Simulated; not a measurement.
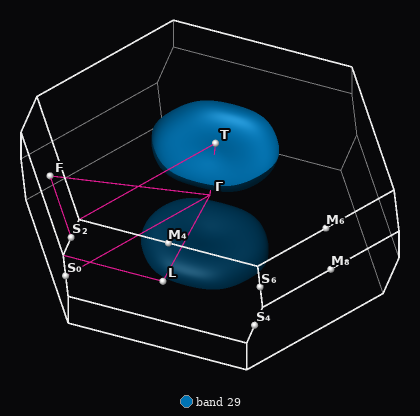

Constant-energy surfaces of InSe in space group R3m, 0.30 eV below the valence-band maximum (one colour a band).

All numbers here come from DFT PBE, scalar-relativistic, plane waves, PAW; levels and slopes on a dense k mesh at the converged density. No spin polarisation. The levels come from a k mesh of 18×18×18 points. The geometry was not relaxed (largest force 0.4 eV/Å).

Masses come from a second pass at points close to the extrema; at the energies drawn a band may no longer be parabolic.

Q: Where are the valleys, how many are there, and what are their masses?

A: Band 29 forms the valence edge. Within this energy: one maximum at T, principal masses 0.051, 2.59 and 2.59 mₑ.

Q: And the gap?

A: The gap is direct, 0.44 eV at this level of theory, which underestimates gaps and can reorder valleys that lie close.

Spin-orbit coupling, left out here, can change the gap, its kind, the place of the band edges and the masses, since the compound holds In and Se. The mesh is coarse (steps of 0.10 Å⁻¹).

The run (self-consistency and the dense mesh) took 120 s on 1 thread of Intel(R) Xeon(R) 6975P-C (Granite Rapids), with other jobs on the host, peak memory 1.3 GiB.
